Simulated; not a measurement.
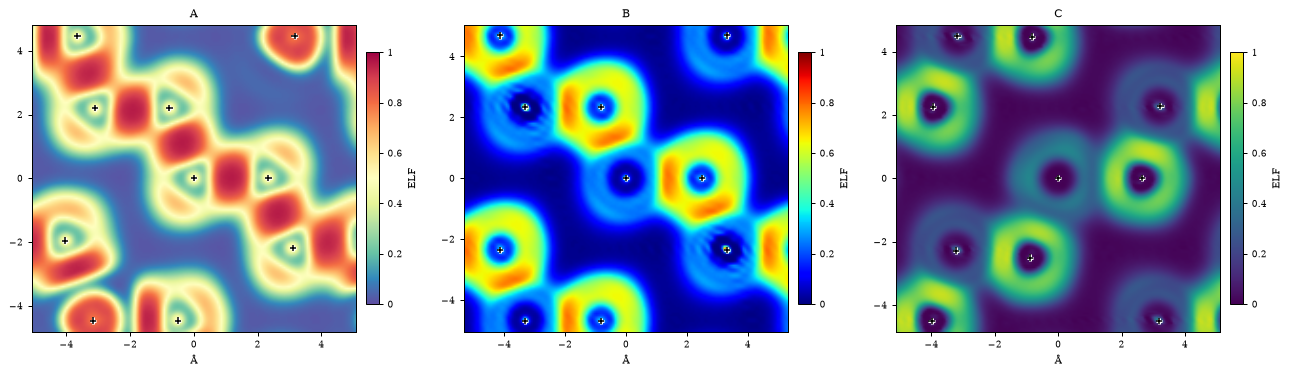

The electron localisation function of 3 systems, each on a plane through atoms (crosses mark nuclei in the plane).

The calculation used DFT PBE, scalar-relativistic, plane waves, PAW.

System 1: GaAs, the (100) plane of the calculation cell. Space group F-43m; a structure from a database of computed crystals, not necessarily the ambient phase.

```
Ga As
1.0
    -5.74598   -5.74598    5.74598
     5.74598    5.74598    5.74598
    -5.74598    5.74598   -5.74598
Ga As
16 16
Direct
  0.25000 0.50000 0.25000
  0.50000 0.50000 0.00000
  0.25000 0.75000 0.00000
  0.75000 0.50000 0.75000
  0.50000 0.75000 0.75000
  0.25000 0.00000 0.75000
  0.00000 0.50000 0.50000
  0.75000 0.75000 0.50000
  0.50000 0.00000 0.50000
  0.25000 0.25000 0.50000
  0.00000 0.75000 0.25000
  0.75000 0.00000 0.25000
  0.50000 0.25000 0.25000
  0.00000 0.00000 0.00000
  0.75000 0.25000 0.00000
  0.00000 0.25000 0.75000
  0.00000 0.25000 0.00000
  0.25000 0.25000 0.75000
  0.00000 0.50000 0.75000
  0.50000 0.25000 0.50000
  0.25000 0.50000 0.50000
  0.00000 0.75000 0.50000
  0.75000 0.25000 0.25000
  0.50000 0.50000 0.25000
  0.25000 0.75000 0.25000
  0.00000 0.00000 0.25000
  0.75000 0.50000 0.00000
  0.50000 0.75000 0.00000
  0.25000 0.00000 0.00000
  0.75000 0.75000 0.75000
  0.50000 0.00000 0.75000
  0.75000 0.00000 0.50000
```

System 2: LuSi31 (cell charge −1, with a compensating background) (cell with a defect), the (100) plane of the calculation cell. 

System 3: Ga15P16Pb (cell with a defect), the (11̄0) plane of the calculation cell. Spin-polarised.

```
Pb Ga P
1.0
    -5.50512   -5.50512    5.50512
     5.50512    5.50512    5.50512
    -5.50512    5.50512   -5.50512
Pb Ga P
1 15 16
Direct
  0.25000 0.50000 0.25000
  0.50375 0.50000 0.99598
  0.25000 0.75375 0.99598
  0.75000 0.50000 0.75000
  0.50402 0.75402 0.75776
  0.25000 0.00000 0.75000
  0.99598 0.50000 0.50375
  0.75776 0.75402 0.50402
  0.50402 0.00776 0.50402
  0.25000 0.24598 0.50375
  0.99598 0.75375 0.25000
  0.75000 0.00000 0.25000
  0.50375 0.24598 0.25000
  0.99625 0.99224 0.99625
  0.74224 0.24625 0.99625
  0.99625 0.24625 0.74224
  0.97156 0.22156 0.97156
  0.25000 0.24838 0.75242
  0.99838 0.50000 0.75242
  0.50162 0.25404 0.50162
  0.25000 0.50000 0.52844
  0.00404 0.75162 0.50162
  0.75242 0.24838 0.25000
  0.52844 0.50000 0.25000
  0.25000 0.77844 0.25000
  0.99838 0.00242 0.25000
  0.75242 0.50000 0.99838
  0.50162 0.75162 0.00404
  0.25000 0.00242 0.99838
  0.74758 0.74596 0.74758
  0.49596 0.99758 0.74758
  0.74758 0.99758 0.49596
```

**Match each panel to its system.**

Panel A is system 2, LuSi31: the plane holds Lu and Si. Si–Si (2.33 Å): the ELF peaks at about 0.95 between the atoms, as expected for localised, covalent bonding. Panel B is system 1, GaAs: the plane holds Ga and As. Ga–As (2.49 Å): the ELF peaks at about 0.80 between the atoms, as expected for localised, covalent bonding. Panel C is system 3, Ga15P16Pb: the plane holds Pb, Ga and P. Ga–P (2.35 Å): the ELF peaks at about 0.90 in the valence shell of P, 0.9 Å from its nucleus, and is about 0.75 at the midpoint.

Wall time of the runs with 32 atoms in the input: PBE single point, 22 s on 8 threads of Arm Neoverse V1; PBE relaxation (2 runs), 13 to 62 s each on 8 threads of Arm Neoverse V2. Launch command: `dft run input.yaml --threads 8 --pin off --max-ram 16384MiB --backend cpu --events-out ev --progress --plain --runs-dir out`. This isn't a like-for-like benchmark. The hosts were shared, and the program was a development build.
